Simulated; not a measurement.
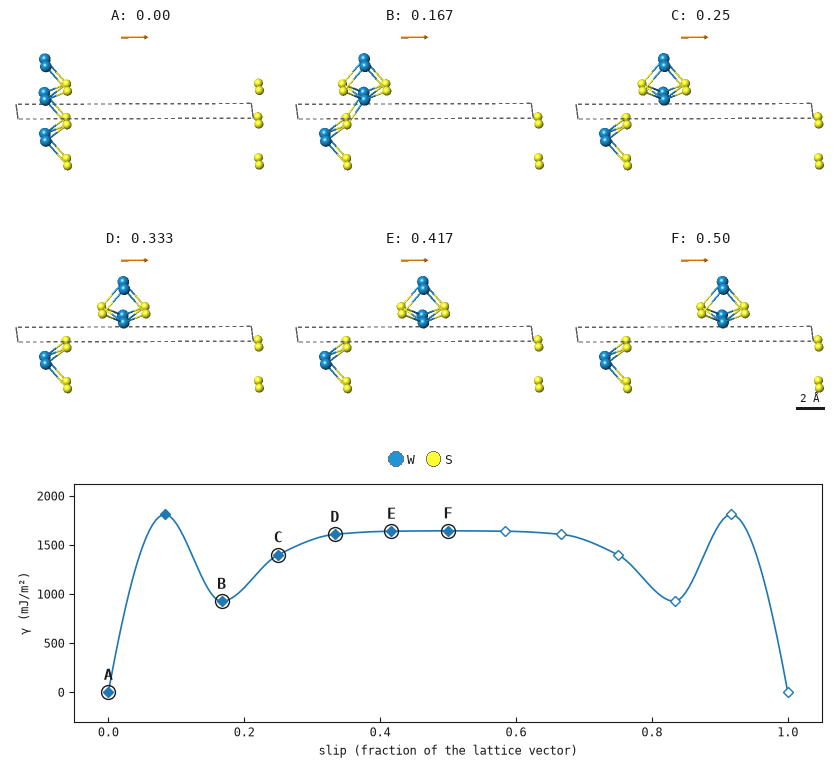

A scan of a crystal of WS₂ (P-6m2): the crystal above a cut along the (1 0 0) plane of the conventional cell (between a plane of S below and one of W above, 1.82 Å apart) is slid rigidly by fractions of an in-plane lattice vector 16.95 Å long (a generalised stacking fault). One cut stands in each cell, which starts 10.9 Å high; nothing is relaxed, and the dashed outline marks the cut, the arrow on top the direction of slip. The lettered frames are marked on the plot. Hollow markers are points alike by symmetry, not computed again. A ball-and-stick model of the layers on both sides of the cut, seen from the side, nearly along the cut plane.

Theory: DFT PBEsol, scalar-relativistic, plane waves, PAW. Settings: plane-wave cutoff 420 eV; k-point mesh 8 × 2 × 3; occupations gaussian; smearing width 0.05 eV; no spin polarisation. Energies (free energies at the smearing named) are counted from the relaxed crystal.

> Read off the main features of the energy profile.

The curve starts and ends at zero, since a full lattice vector restores the crystal. Its highest computed point is 1812 mJ/m² at slip 0.083 and 0.917. The local minimum at 0.167 (927 mJ/m²) is a metastable fault on this line; the lower of the two humps that part it from the perfect crystal is 1812 mJ/m² high. The local minimum at 0.833 (927 mJ/m²) is a metastable fault on this line; the lower of the two humps that part it from the perfect crystal is 1812 mJ/m² high. The path is symmetric about half-way. Relaxation across the fault would lower the values. The band gap on the mesh, 2.09 eV in the reference, closes at 0.25, 0.333, 0.417, 0.50.

The computed points:

```
slip (fraction of the lattice vector)  γ (mJ/m²)
                                0.000          0
                                0.083       1812
                                0.167        927
                                0.250       1401
                                0.333       1609
                                0.417       1641
                                0.500       1645
                                0.583       1641
                                0.667       1609
                                0.750       1401
                                0.833        927
                                0.917       1812
                                1.000          0
```

Points that are alike by symmetry were computed once.

Limits of the set-up: without a dispersion correction the spacing of layers or molecules that only dispersion holds together is unreliable.

Cost: 7 of the runs behind this (PBEsol single point; inputs of 12 atoms) needed 16 to 31 s of wall time each (median 22 s), on 2 threads of Intel Xeon 6975P-C (Granite Rapids). Launch command: `dft run input.yaml --threads 2 --pin off --max-ram 5120MiB --backend cpu --events-out ev --progress --plain --runs-dir out`. The hosts were shared, and the program was a development build.
